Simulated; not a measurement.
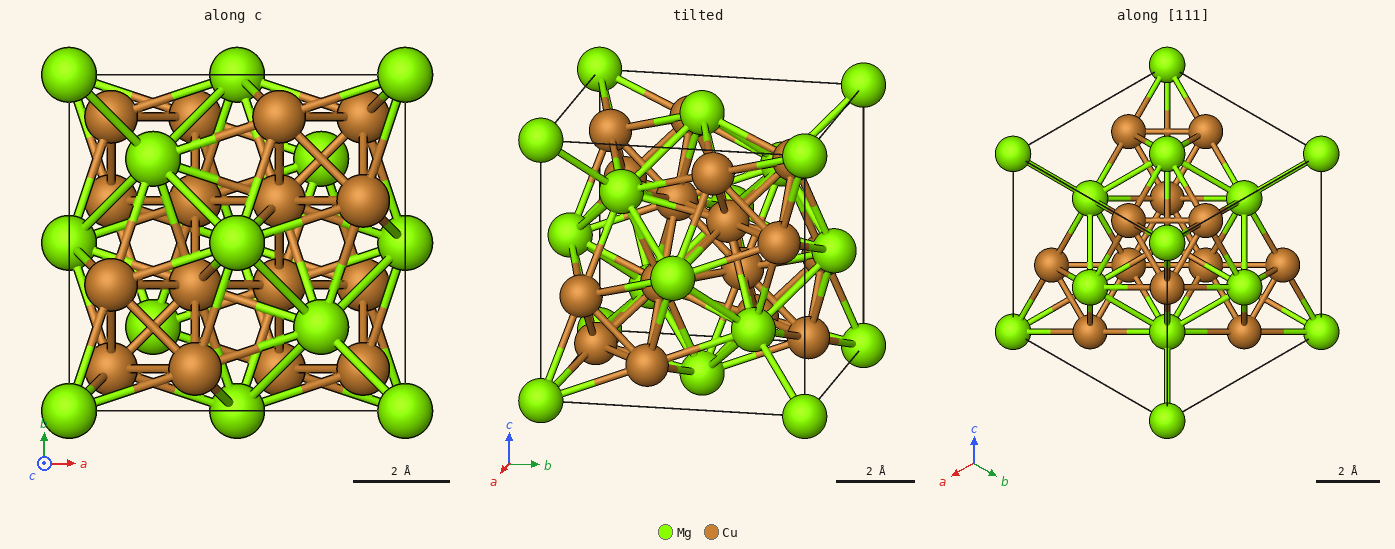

An orthographic ball-and-stick view of the structure, along the c axis, slightly off an axis and along [111]. The conventional unit cell is drawn as a box.

The lattice constants are a = 7.02 Å, b = 7.02 Å, c = 7.02 Å, α = 90.00°, β = 90.00°, γ = 90.00°.

Bonds are drawn for Cu–Cu up to 2.78 Å, Cu–Mg up to 3.26 Å, Mg–Mg up to 3.33 Å (cut-off distances).

The composition is MgCu2.

### Which Bravais lattice does it have?

Face-centred cubic.

### Which space group does it belong to?

Fd-3m (No. 227), with Mg on 8a and Cu on 16d.

### Identify the structure type.

Cubic Laves phase (C15, MgCu₂ type).

### What surrounds each Cu atom?

Each Cu has six Mg and six Cu (about 2.9 Å to Mg, 2.5 Å to Cu).

### Describe the bonded network.

The bonds build a three-dimensional framework.

The cell started as a structure as deposited in the Crystallography Open Database. Earlier steps of the study may have refined or changed the cell and positions. It went into a calculation with the program.

Cost: a run of the PBE single point behind this (6 atoms in its input) needed 3.2 s (wall time) on one thread of Arm Neoverse V1, with a peak memory of 0.34 GiB. The host was shared, and the program was a development build.
